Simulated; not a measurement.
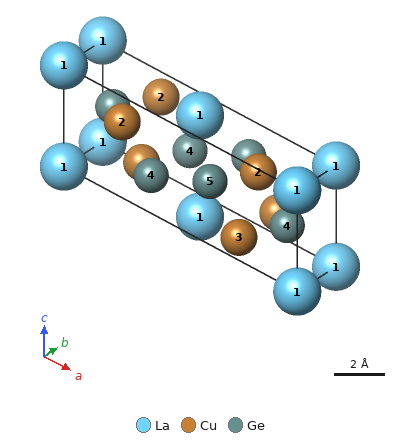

**Figure 1.** The structure as given in the input (spheres-only view of the cell 2 times as large as that of the calculation, set on its symmetry axes, seen slightly off an axis; atoms are numbered from 1 in the order of the input). An atom can appear more than once, as a periodic image.

**Single-point calculation of LaCu2Ge2**

- system: LaCu2Ge2 (Cm, 5 atoms in the cell)
- method: DFT PBE, scalar-relativistic, plane waves, PAW, no spin polarisation

The structure derives from a Materials Project entry. Figures and captions count atoms from 1; the log counts them from 0 in places.

### The input
```yaml
crystal:
  lattice:
    - [4.2207873474, 0.0, 0.0]
    - [0.0, 4.2207873474, 0.0]
    - [-2.1103936737, -2.1103936737, 5.0661741619]
  atoms:
    - { symbol: La, position: [0.0, 0.0, 0.0] }
    - { symbol: Cu, position: [0.75, 0.25, 0.5] }
    - { symbol: Cu, position: [0.25, 0.7736922621, 0.5] }
    - { symbol: Ge, position: [0.6260637, 0.6260637, 0.2521274] }
    - { symbol: Ge, position: [0.3739363, 0.3739363, 0.7478726] }
basis:
  ecutwfc: 420
  fft_grid_basis: typed
kpoints:
  mp_grid: { grid: [10, 10, 10] }
hamiltonian:
  xc: pbe
  pseudopotentials: { kind: paw }
scf:
  occupations: { method: gaussian, width: 0.05 }
output:
  forces: true
  stress: true
  eigenvalues: true
  bader: true
  write_density: true
  volumetric_format: npy
```

Launched with:
```bash
dft run input.yaml --threads 2 --pin off --max-ram 4096MiB --backend cpu --events-out ev --progress --plain --runs-dir out
```

### Output
```
Engine: dft, aarch64-unknown-linux-gnu
Pseudopotentials: kind: paw
Pseudopotential: La, paw, valence charge 11, recommended cutoff 420 eV (normal), La.paw
Pseudopotential: Cu, paw, valence charge 19, recommended cutoff 420 eV (normal), Cu.paw
Pseudopotential: Ge, paw, valence charge 14, recommended cutoff 420 eV (normal), Ge.paw
Functional definition: PBE
  parameter kappa = 0.804
  parameter beta = 0.06672455060314922
  exchange = pbe_x(kappa = kappa, mu = beta*pi^2/3)
  correlation = pbe_c(beta = beta)
Crystal: 5 atoms, lattice volume = 90.254 Å³
Basis set: ecut = 420 eV, 1725 PW (Γ), exchange–correlation on 60×60×80 points (8 copies of the dense FFT grid, shifted against one another)
Bands: 47, of which v1, the nominal top of the filled ones, is band 39 counted from 1 (38 counted from 0)
Symmetry: 2 space group operations
Space group: Cm (ITA 8), of the structure as read, at distance tolerance 4.5e-5 Å
k-points: 282 of 1000 (time reversal used)
Non-local potential: La, projectors of the file, l = 0: 3, l = 1: 2, l = 2: 2, l = 3: 3
Non-local potential: Cu, projectors of the file, l = 0: 3, l = 1: 2, l = 2: 3, l = 3: 1
Non-local potential: Ge, projectors of the file, l = 0: 2, l = 1: 2, l = 2: 3, l = 3: 1
PAW form: soft (Blöchl's): semilocal exchange-correlation on the pseudo side does not see the compensation charge
PAW one-centre angular grid: La, 590 points (default); XC on 64 Gauss nodes
PAW one-centre angular grid: Cu, 590 points (default); XC on 64 Gauss nodes
PAW one-centre angular grid: Ge, 590 points (default); XC on 64 Gauss nodes
Initial density: superposition of atomic densities (neutral atoms: chi_scale 0, normalization atom), corrected by the library's trained network
Initial wavefunctions: pseudopotential atomic-orbital guess
Functional: x = pbe(κ = 0.804, μ = 0.2195149727645171), c = pbe(β = 0.06672455060314922)
SCF iter   1: F=—  HF=-28093.164459 eV  |F-HF|=—  |Δ(HF+E_count)|=         —  Δρ=1.44e-3  dr2=1.92e-3  ethr=1.77e-3  ⟨swp⟩=6.0  Hψ=44288  notcnv=0
preconditioner: auto → Kerker (q_TF=auto, 2.657 Å⁻¹)  [metal: Δε(μ)=0.003 eV  Ē_g=13.997 eV  σ=0.050 eV  W_gap=0.04  n_scr=32 (ndim 8)  ℏωp=30.0 eV  f_vac=0.000  D(μ)=2.45/eV (n_scr^D=14)]
SCF iter   2: F=—  HF=-28093.163419 eV  |F-HF|=—  |Δ(HF+E_count)|=   1.04e-3  Δρ=8.80e-4  dr2=5.86e-4  ethr=2.50e-6  ⟨swp⟩=3.2  Hψ=26995  notcnv=0
SCF iter   3: F=—  HF=-28093.163481 eV  |F-HF|=—  |Δ(HF+E_count)|=   6.25e-5  Δρ=1.00e-3  dr2=8.02e-4  ethr=7.62e-7  ⟨swp⟩=2.0  Hψ=23141  notcnv=0
SCF iter   4: F=—  HF=-28093.163378 eV  |F-HF|=—  |Δ(HF+E_count)|=   1.03e-4  Δρ=2.81e-4  dr2=5.61e-5  ethr=7.62e-7  ⟨swp⟩=2.0  Hψ=16707  notcnv=0
SCF iter   5: F=—  HF=-28093.163339 eV  |F-HF|=—  |Δ(HF+E_count)|=   3.90e-5  Δρ=1.30e-4  dr2=1.32e-5  ethr=7.29e-8  ⟨swp⟩=2.0  Hψ=21967  notcnv=0
SCF iter   6: F=—  HF=-28093.163344 eV  |F-HF|=—  |Δ(HF+E_count)|=   5.19e-6  Δρ=2.66e-4  dr2=4.05e-5  ethr=1.72e-8  ⟨swp⟩=2.0  Hψ=23472  notcnv=0  recentre
SCF iter   7: F=—  HF=-28093.163337 eV  |F-HF|=—  |Δ(HF+E_count)|=   7.39e-6  Δρ=4.47e-5  dr2=1.14e-6  ethr=1.72e-8  ⟨swp⟩=2.0  Hψ=23467  notcnv=0
SCF iter   8: F=—  HF=-28093.163337 eV  |F-HF|=—  |Δ(HF+E_count)|=   3.74e-7  Δρ=2.58e-5  dr2=5.06e-7  ethr=1.48e-9  ⟨swp⟩=2.0  Hψ=22266  notcnv=0
SCF iter   9: F=-28093.163337 eV  HF=-28093.163337 eV  |F-HF|=2.49e-9  |Δ(HF+E_count)|=   9.30e-8  Δρ=4.36e-6  dr2=2.25e-8  ethr=1.30e-10  ⟨swp⟩=7.1  Hψ=59031  notcnv=0
SCF 1 converged in 9 iterations: F = -28093.163337 eV  dr2 = 2.25e-8
  greatest PAW one-centre occupation: 1.000 electrons in one spin orbital (limit 2), on the Cu atom at site 1 (counted from 0), in its partial waves of l = 0
SCF converged after 9 iterations
Free energy (F): -28093.163337 eV
Harris-Foulkes:  -28093.163337 eV  (|F-HF|=2.49e-9)
Internal energy: -28093.160258 eV  (E = F + TS)
E sigma→0 (E₀):  -28093.161798 eV
Entropy (-TS):   -0.003079 eV (-0.616 meV/atom)
Fermi energy:    13.619178 eV
--- Per-component energies (eV) ---
  E_band       = -1020.216407
  E_kinetic    = 1017.083862
  E_local      = -15438.031797  (includes V_loc(G=0)·N_el)
  E_nonlocal   = 1711.255097
  E_hartree    = 6896.695515
  E_xc         = -471.864115
  E_vxc        = -511.103819  (∫ρ·V_xc dr)
  E_paw        = -12781.719310  (= ΣΔE_a)
  E_vpaw       = -1592.816321  (= ΣTr[D̂ρ^β])
  E_aug_tail   = 0.001284  (compensation charges beyond the density's cutoff)
  E_ewald      = -9026.580794
  E_smearing   = -0.003079  (= −TS)
  E_closure    = 0.000000  (closes the sum)
  Σ components = -28093.163337   (vs F -28093.163337, Δ=0.00e0)
--- Forces (eV/Å), atoms counted from 1 ---
  atom   1  La     0.00000000     0.07557500    -0.00764912
  atom   2  Cu     0.00000000    -0.01268654     0.00117162
  atom   3  Cu     0.00000000    -0.51642063    -0.07324440
  atom   4  Ge     0.00000000    -0.05466008    -0.13629101
  atom   5  Ge     0.00000000     0.50820437     0.21601535
  max |Σ_I F_I| component: 1.21e-5 eV/Å
--- Stress (GPa, compression-positive) ---
        2.088029       0.000000       0.000000
        0.000000       2.389337       0.783412
        0.000000       0.783412       2.448945
  P = ⅓ Tr σ = 2.3088 GPa (23.088 kbar)
--- Band table (eV; the first three rows and the last of 282) ---
  k-point 0: bands = ["-99.4322", "-99.4226", "-56.8297", "-56.8033", "-56.7952", "-56.7873", "-56.7847", "-56.7804", "-18.8191", "-10.7279", "-10.6625", "-10.6615", "-10.6006", "-10.5997", "-10.5919", "-10.5856", "-10.5840", "-10.5704", "-10.5622", "-2.6624", "-2.4759", "-2.4756", "2.5665", "6.1614", "8.0185", "9.6909", "9.7046", "9.8332", "10.3806", "10.4006", "10.5423", "10.5498", "10.7376", "10.8678", "11.0942", "11.6769", "11.7049", "12.9846", "14.2368", "14.2427", "14.8126", "15.8595", "15.9376", "15.9389", "15.9443", "16.5382", "16.5495"]
  k-point 1: bands = ["-99.4322", "-99.4226", "-56.8297", "-56.8033", "-56.7952", "-56.7873", "-56.7847", "-56.7804", "-18.8190", "-10.7282", "-10.6630", "-10.6620", "-10.6001", "-10.5991", "-10.5923", "-10.5852", "-10.5837", "-10.5706", "-10.5618", "-2.6737", "-2.4762", "-2.4759", "2.6346", "5.9390", "8.2352", "9.6805", "9.6927", "9.8328", "10.3620", "10.3899", "10.4465", "10.5143", "10.7377", "11.0379", "11.0941", "11.7078", "11.7358", "12.9937", "14.3132", "14.3196", "14.8794", "15.8606", "15.9344", "15.9370", "15.9377", "16.5266", "16.5296"]
  k-point 2: bands = ["-99.4322", "-99.4226", "-56.8297", "-56.8033", "-56.7952", "-56.7873", "-56.7847", "-56.7804", "-18.8187", "-10.7288", "-10.6643", "-10.6633", "-10.5987", "-10.5977", "-10.5932", "-10.5843", "-10.5828", "-10.5715", "-10.5609", "-2.7027", "-2.4771", "-2.4768", "2.8305", "5.4761", "8.6286", "9.6543", "9.6635", "9.8328", "10.2530", "10.3539", "10.3611", "10.4417", "10.7384", "11.0938", "11.4488", "11.7919", "11.8246", "13.0141", "14.5261", "14.5341", "15.0488", "15.8635", "15.8952", "15.9286", "15.9307", "16.1507", "16.4670"]
  k-point 281: bands = ["-99.4322", "-99.4226", "-56.8298", "-56.8034", "-56.7953", "-56.7886", "-56.7838", "-56.7799", "-18.7823", "-10.7279", "-10.6687", "-10.6663", "-10.6003", "-10.5978", "-10.5874", "-10.5806", "-10.5790", "-10.5756", "-10.5573", "-2.7687", "-2.7619", "-2.5809", "3.8853", "5.8784", "8.3245", "8.4495", "10.1112", "10.1337", "10.1743", "10.2383", "10.2626", "10.2811", "10.6192", "10.6215", "10.7558", "11.4723", "11.4849", "11.9286", "12.0864", "14.5237", "15.6353", "15.6908", "15.8735", "15.8746", "15.9448", "15.9796", "16.1867"]
--- Bader charges: 5 sites ---
  site symbol  charge [e]  shift [e]
     0     La      1.4213     0.0000
     1     Cu     -0.1990     0.0040
     2     Cu     -0.2017     0.0036
     3     Ge     -0.5122     0.0040
     4     Ge     -0.5084     0.0037
  estimated error of the sums over rays = 8.1e-4 e
```

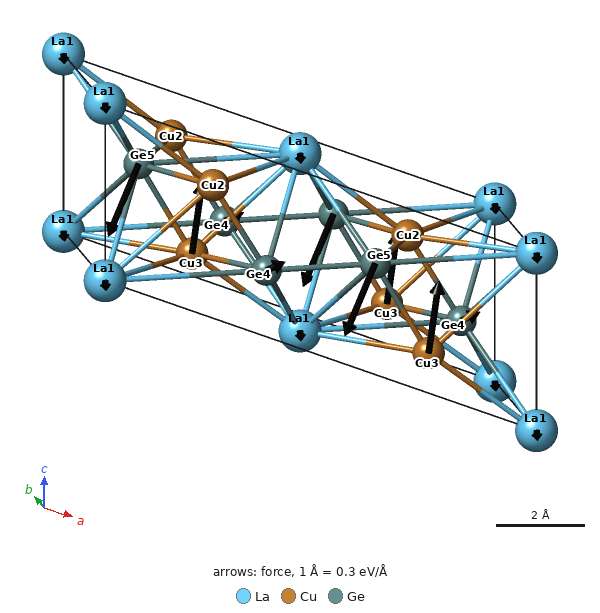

**Figure 2.** Forces on the atoms as black arrows (ball-and-stick view of the cell 2 times as large as that of the calculation, set on its symmetry axes, seen slightly off an axis; atoms are numbered from 1 in the order of the input); the smallest are left out. The largest act on Ge5 (0.55 eV/Å); Cu3 (0.52 eV/Å). The geometry is not a stationary point of this energy.

### Key numbers

- outcome: converged
- space group (tolerance 0.01 Å): Cm (8)
- electrons treated: 77
- free energy: −28093.1633 eV
- Fermi energy: 13.619 eV
- gap on the k-point mesh: none (metallic)
- pressure: 2.31 GPa
- largest force (length of the vector): 0.552 eV/Å
- hardware: 2 threads of Arm Neoverse N1, 98 GiB of memory available, shared host
- wall time: 2.7 min (CPU time 5.4 min)
- peak memory: 1 GiB
